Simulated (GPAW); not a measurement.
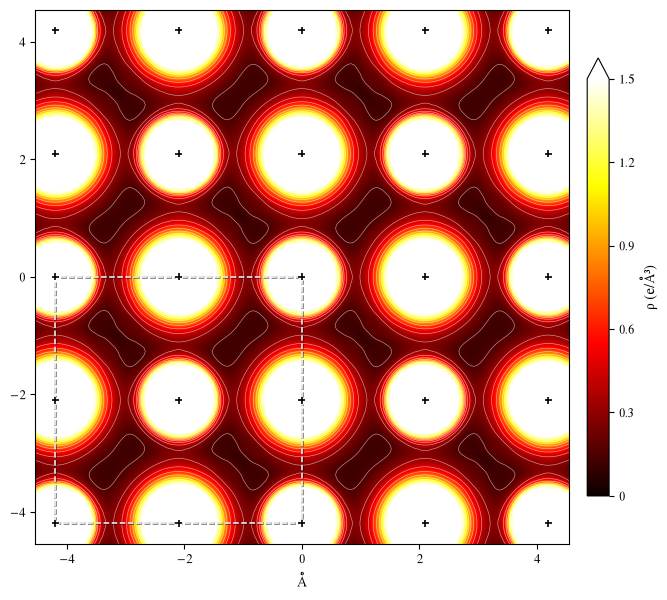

The valence pseudo-density on a plane through atoms (crosses mark nuclei in the plane).

Level of theory: GPAW, Kohn-Sham DFT of a periodic cell, PBEsol, PAW data sets made by gpaw-setup for the functional.

Candidates:
A. PtS2, a = 3.54 Å, b = 3.54 Å, c = 5.04 Å, α = 90.00°, β = 90.00°, γ = 120.00°. Space group P-3m1; not relaxed (largest force 1.0 eV/Å); computed pressure about 6 GPa in this cell.
B. MgO, a = 4.19 Å, b = 4.19 Å, c = 4.19 Å, α = 90.00°, β = 90.00°, γ = 90.00°. Space group Fm-3m; a cell that goes back to a database of computed crystals (as listed there, or changed since), not necessarily the ambient phase; computed pressure about 3 GPa in this cell.
C. SnS, a = 5.80 Å, b = 5.80 Å, c = 5.80 Å, α = 90.00°, β = 90.00°, γ = 90.00°. Space group Fm-3m; computed pressure about −2 GPa in this cell.

Which candidate gave the map?

Candidate B: MgO on the (100) plane of the conventional cell, which holds Mg and O. Mg–O (2.10 Å): ρ is about 0.34 e/Å³ halfway.

Time and hardware: 3 timed runs behind this (PBEsol single point; inputs of 2 to 3 atoms) needed 14 s to 2 min of wall time each, on one thread of various Arm Neoverse and Intel Xeon processors. The hosts were shared with other jobs.
